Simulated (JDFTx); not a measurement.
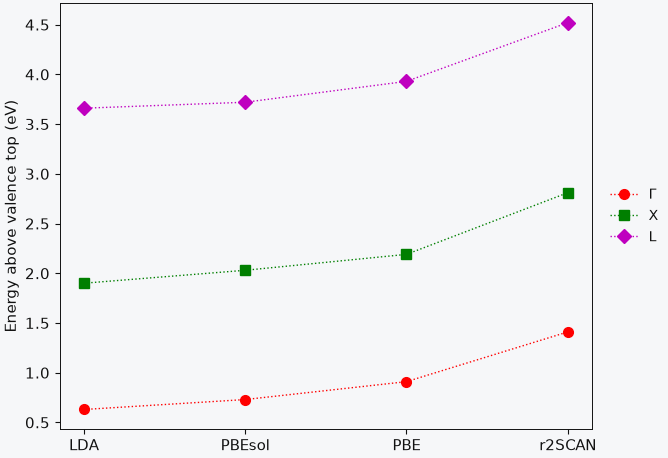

Lowest conduction level at each named k point, counted from the valence-band top at L, by several methods on one cell of rocksalt AgCl, space group Fm-3m, 2 atoms in the primitive cell, volume scaled by a factor 0.94; cubic a = 5.358 Å. All runs are without spin-orbit coupling and carry no moments. The cell is at 8 GPa in PBE.

**Does r2SCAN shift these levels rigidly from PBE?**

The shifts are +0.50 eV at Γ, +0.62 eV at X and +0.59 eV at L: a spread of 0.12 eV on a mean of 0.57 eV, so one shift describes them only roughly.

**How do the methods rank at Γ?**

From low to high: LDA 0.63, PBEsol 0.73, PBE 0.91, r2SCAN 1.41 eV.

**Do the methods agree on which of these conduction levels is lowest?**

Yes: all put it at Γ.

```csv
method,program,Γ (eV),X (eV),L (eV)
LDA,JDFTx,0.63,1.90,3.66
PBEsol,JDFTx,0.73,2.03,3.72
PBE,JDFTx,0.91,2.19,3.93
r2SCAN,JDFTx,1.41,2.81,4.52
```

Settings. LDA: PseudoDojo-SR-LDA-0.4.1-standard with smoothed tails, 8×8×8 k mesh, 1170 eV cutoff, Fermi-Dirac smearing of 0.05 eV (JDFTx 1.7.0 (patched build)). PBEsol: PseudoDojo-SR-PBEsol-0.4.1-standard with smoothed tails, 8×8×8 k mesh, 1116 eV cutoff, Fermi-Dirac smearing of 0.05 eV (JDFTx). PBE: PseudoDojo-SR-PBE-0.5-standard, 8×8×8 k mesh, 1116 eV cutoff, Fermi-Dirac smearing of 0.05 eV (JDFTx 1.7.0 (patched build)). r2SCAN: SG15-PBE-1.2 with smoothed tails, 6×6×6 k mesh, 1088 eV cutoff, Fermi-Dirac smearing of 0.05 eV (JDFTx).

These are four of the 8 methods that were run on this cell. Runs that lie over 0.07 eV from the median of the programs for their method weren't drawn. LDA, GGA and most meta-GGA functionals understate gaps. r2SCAN: the potentials were made for another functional.

Wall times with 2 atoms in the input: PBEsol equation of state, 1.8 min on 2 threads; LDA equation of state, 1.8 min on 2 threads; PBE equation of state, 2.1 min on one thread; r2SCAN equation of state, 5.7 min on 2 threads. They ran on Arm Neoverse N1 or Arm Neoverse V1. Launch command of the longest: `jdftx -c 2 -i AgCl.in -o AgCl.out`. Each time covers all that its run computed. The hosts were shared, so the times are rough.
